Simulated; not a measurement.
Take the following structure.

```cif
data_structure
_symmetry_space_group_name_H-M 'P 1'
_symmetry_Int_Tables_number 1
_cell_length_a 3.3036
_cell_length_b 3.3036
_cell_length_c 19.8759
_cell_angle_alpha 90.000
_cell_angle_beta 90.000
_cell_angle_gamma 120.000
_cell_volume 187.86
loop_
_atom_site_label
_atom_site_type_symbol
_atom_site_fract_x
_atom_site_fract_y
_atom_site_fract_z
_atom_site_occupancy
Mo1 Mo 0.66667 0.33333 0.00016 1
Se1 Se 0.00000 0.00000 0.24945 1
Se2 Se 0.33333 0.66667 0.08415 1
Mo2 Mo 0.33333 0.66667 0.33350 1
Se3 Se 0.66667 0.33333 0.58278 1
Se4 Se 0.00000 0.00000 0.41749 1
Mo3 Mo 0.00000 0.00000 0.66683 1
Se5 Se 0.33333 0.66667 0.91612 1
Se6 Se 0.66667 0.33333 0.75082 1
```

### Before looking at a picture, describe the arrangement of atoms.

The formula is MoSe2. Space group: R3m (No. 160). Lattice: rhombohedral (trigonal R). The cell comprises 3 formula units: 3 Mo, 6 Se. Each Mo has six Se in a trigonal prismatic arrangement at 2.53 Å. Around each Se lie three Mo in a trigonal pyramidal arrangement at 2.53 Å. Some metal-metal contacts may not be counted. The contacts within bonding distance build MoSe2 layers parallel to (001).

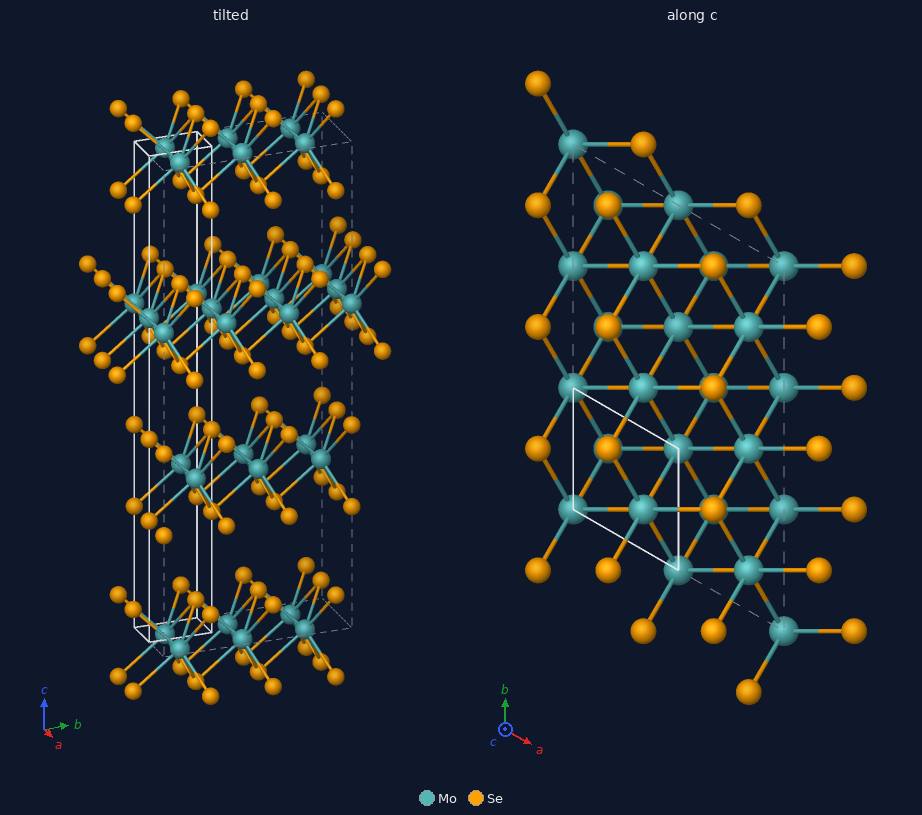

Figure: ball-and-stick view slightly off an axis and along the c axis. Solid lines give the conventional unit cell, repeated here 2×3×1 times. Some neighbours outside the box are added. Colours: molybdenum teal, selenium orange.

The structure was taken from a structure based on an entry of the Crystallography Open Database. It was relaxed at fixed volume with the program, DFT PBE+D3(BJ), scalar-relativistic, plane waves, PAW.

The PBE+D3(BJ) fixed-volume relaxation behind this (3 atoms in its input) needed 71 s of wall time on one thread of Arm Neoverse V2. Launch command: `dft run input.yaml --threads 1 --pin off --max-ram 2560MiB --backend cpu --events-out ev --progress --plain --runs-dir out`. The host was shared, and the program was a development build.
